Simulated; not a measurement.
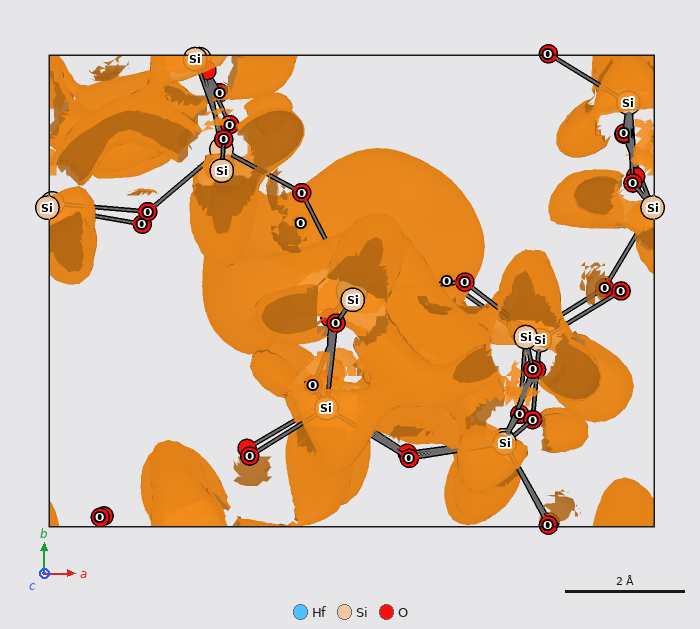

Hf on a silicon site in SiO2 (48-site supercell, charge −1 at the neutral defect's positions). Change of density from the neutral defect, for each electron added, positive where density is gained: orange surfaces at +0.002, none at −0.002 1/Å³, in the supercell (defect at the centre) seen along the c axis (the regions close to the nuclei are left out). Cores are masked to 1.0 Å (Hf), 0.8 Å (Si) and 0.6 Å (O).

Host space group Ima2; k mesh 1×2×1, Gaussian smearing of 0.05 eV; spin-polarised; the charge is compensated by a uniform background, with no correction for the cell's size. The whole host distorts in the relaxation (its database cell isn't a minimum at this level), so more than the defect changes. The Hf atom has relaxed 0.5 Å away from where it was put; distances are from its end position. Periodic copies of the defect are only 8.0 Å apart, so its states may overlap. The defect started at one place with small seeded moments; other sites and spin states weren't tried.

These are results of DFT PBE, scalar-relativistic, plane waves, PAW, not measurements.

Core electrons are frozen (PAW), so the fields are smoothed inside the atomic spheres.

Q: Where does the charge come from or go?

A: The map is the change of the whole density, so it holds the host's screening as well as the carrier: under 10 % of it stands above the even share that like atoms far from the site hold, and about 15 % lies on the five atoms within 2.0 Å of the site, out of 48.
- Shares are sums over atomic cells sized by the Bader volumes.
- Neither charge state keeps a moment in this calculation; in the one with an odd electron count both spins share partly filled bands, which isn't shown to be the ground state.
- The charged cell has no gap at its Fermi level and the moment changes by less than the charge: the charge is exchanged largely with partly filled bands or levels, so in this small cell it isn't a clean charge state of the defect, whatever the isolated defect does.

Cost: 4 timed runs behind this (inputs of 48 atoms) took 4.7 s to 2.8 min of wall time each, on 4 threads of Arm Neoverse V2. Launch command: `dft run input.yaml --threads 4 --pin off --max-ram 10240MiB --backend cpu --events-out ev --progress --plain --runs-dir out`. The machines were shared, so the times are rough. The program was a development build.
